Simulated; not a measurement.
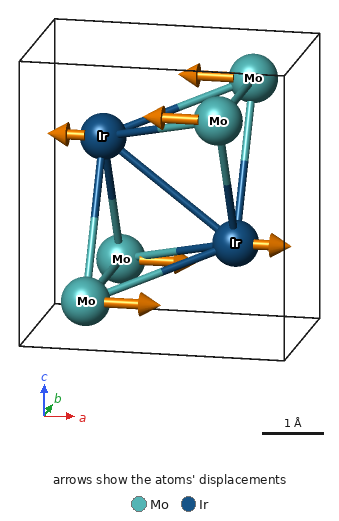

Lattice vibrations of a crystal of MoIr, space group Pmma (No. 51), at the zone centre. The optical levels lie at 107, 110, 143, 151, 169, 178, 184, 196, 215 cm⁻¹. One mode is drawn. Displacements are drawn as orange arrows; their common scale and sign are arbitrary. The picture is a ball-and-stick view of the cell of the calculation, seen slightly off an axis.

Method: DFT PBE, scalar-relativistic, plane waves, PAW. (plane-wave cutoff 420 eV; k-point mesh 10 × 16 × 10; occupations fermi dirac; smearing width 0.15 eV; no spin polarisation)

The frequencies depend somewhat on the k-mesh and the smearing.

Which of these frequencies is the drawn mode's?

Answer. The level at 107 cm⁻¹. This is the B₂g mode, the lowest optical level, Raman-active by symmetry. All motion is along a; atoms of one kind move against one another, with no net shift of any sublattice; the kinetic energy is shared as Mo 53 %, Ir 47 %.

The PBE phonon run behind this took 30 min of wall time on one thread of Intel Xeon at 2.5 GHz (Skylake/Cascade Lake), with a peak memory of 1.8 GiB. The host was shared, so the time is rough. The program was a development build.
